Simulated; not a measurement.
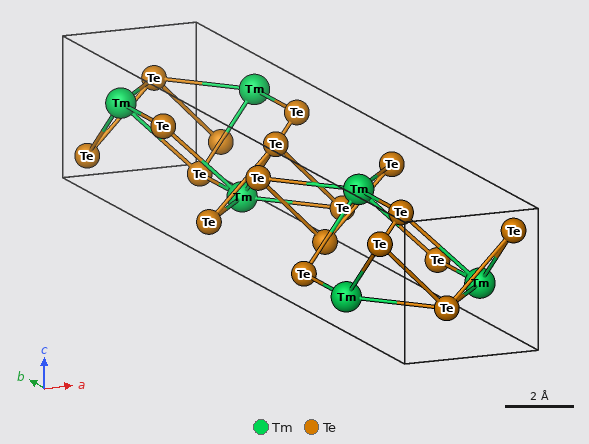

Ball-and-stick drawing of the structure, looking slightly off an axis. The lines enclose the conventional unit cell; boundary atoms appear with their images.

The cell measures a = 4.30 Å, b = 25.38 Å, c = 4.31 Å, α = 90.00°, β = 90.00°, γ = 90.00°.

The composition is TmTe3.

### Which of the Bravais lattices applies?

Base-centred orthorhombic.

### Name the space group.

Cmcm (No. 63), with Tm on 4c, Te on 4c, Te on 4c and Te on 4c.

### What extended units do the bonds make?

The contacts within bonding distance build TmTe3 layers parallel to (010).

About the cell: it is a measured structure from the Crystallography Open Database, scaled to 102.3 % of the listed volume, and it is unrelaxed. It was the input of a calculation with the program.

The run behind this (8 atoms in its input) took 92 s (wall time) on one thread (processor not recorded). The program was a development build.
